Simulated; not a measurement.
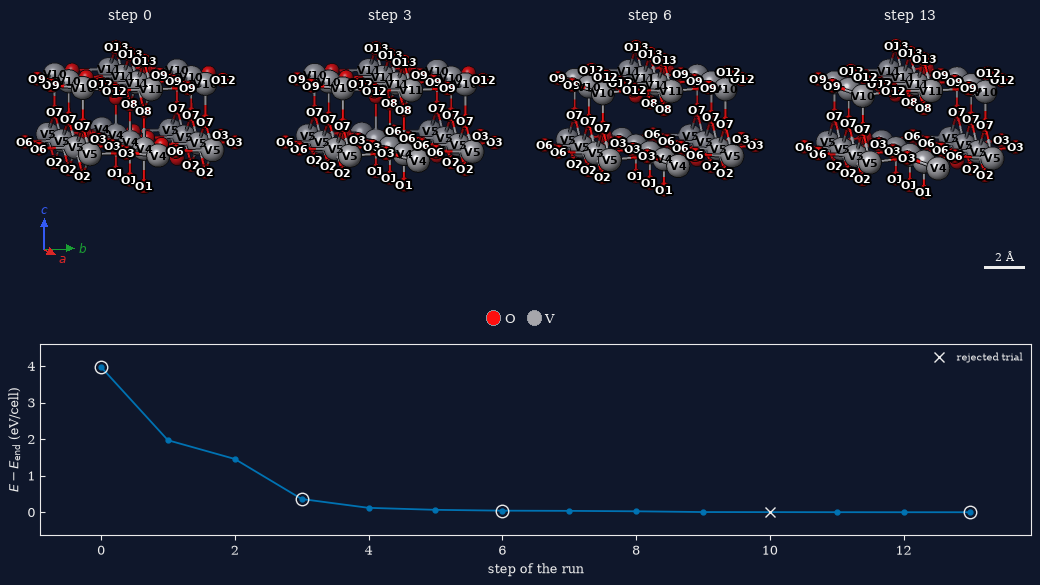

Frames of a relaxation of a slab of composition VO$_{2}$ (cut from the Pnnm phase), marked on the history of the run. A ball-and-stick model of the atoms within 5.8 Å of the atom that moves most (axes of the 2 × 1 repeat of the cell, outlined in the plane, without the vacuum (origin shifted)), seen slightly off an axis.

Case: (1 0 1) slab, atoms relaxed. The slab is the (1 0 1) face of VO2.

All numbers below come from DFT PBE, scalar-relativistic, plane waves, PAW. (plane-wave cutoff 420 eV; k-point mesh 12 × 6 × 1; occupations gaussian; smearing width 0.1 eV; collinear spin; dipole correction; atoms relaxed in a fixed cell; force threshold 0.02 eV/Å; at most 60 steps)

> What happens along the run?

V4 moves most relative to the layer's centre: 0.67 Å along the normal (−c). By element the largest moves are V 0.67 Å, O 0.57 Å. The lattice vectors keep their values. Near-neighbour distances that change, for instance: V4–O8 1.945 → 2.748 Å, O1–V4 1.945 → 1.572 Å, O7–V10 1.945 → 1.737 Å, V5–O7 1.922 → 2.086 Å. Near contacts open, among them: V4–O8 (1.94 → 2.75 Å). Among the angles between lasting bonds that change: O3–V4–O6 180.0° → 155.4°, O9–V10–O12 180.0° → 156.8°, O1–V4–O3 90.0° → 102.3°. The energy falls by 3.975 eV per cell of the calculation in 12 accepted moves (13 points after the start). Largest force component: 6.1 eV/Å at the start, 0.0037 eV/Å at the end. The line search rejected the trial step at point 10 of the run, counted from 0. The run may lie on a higher electronic state than the lowest, so the end point isn't shown to be the ground-state structure. Cost: 37 min on 2 threads of Intel(R) Xeon(R) 6975P-C (Granite Rapids) (shared host), peak memory 3.2 GiB. From step 0 to 3: O atoms move most (0.33 Å), energy −3.613 eV per cell of the calculation. From step 3 to 6: V4 moves most (0.27 Å), energy −0.319 eV per cell of the calculation. From step 6 to 13: O14 moves most (0.15 Å), energy −42.8 meV per cell of the calculation.

```json
{"step": "0", "E − E(0), meV/atom": "0.00", "largest force component, eV/Å": "6.1078", "note": ""}
{"step": "1", "E − E(0), meV/atom": "-83.52", "largest force component, eV/Å": "7.3229", "note": ""}
{"step": "2", "E − E(0), meV/atom": "-104.89", "largest force component, eV/Å": "13.4961", "note": ""}
{"step": "3", "E − E(0), meV/atom": "-150.56", "largest force component, eV/Å": "1.5040", "note": ""}
{"step": "4", "E − E(0), meV/atom": "-160.62", "largest force component, eV/Å": "0.5388", "note": ""}
{"step": "5", "E − E(0), meV/atom": "-162.90", "largest force component, eV/Å": "0.4020", "note": ""}
{"step": "6", "E − E(0), meV/atom": "-163.85", "largest force component, eV/Å": "0.6047", "note": ""}
{"step": "7", "E − E(0), meV/atom": "-164.08", "largest force component, eV/Å": "0.4477", "note": ""}
{"step": "8", "E − E(0), meV/atom": "-164.57", "largest force component, eV/Å": "0.1970", "note": ""}
{"step": "9", "E − E(0), meV/atom": "-165.43", "largest force component, eV/Å": "0.1735", "note": ""}
{"step": "10", "E − E(0), meV/atom": "-165.00", "largest force component, eV/Å": "0.7441", "note": "rejected"}
{"step": "11", "E − E(0), meV/atom": "-165.58", "largest force component, eV/Å": "0.0721", "note": ""}
{"step": "12", "E − E(0), meV/atom": "-165.63", "largest force component, eV/Å": "0.0222", "note": ""}
{"step": "13", "E − E(0), meV/atom": "-165.63", "largest force component, eV/Å": "0.0037", "note": ""}
```
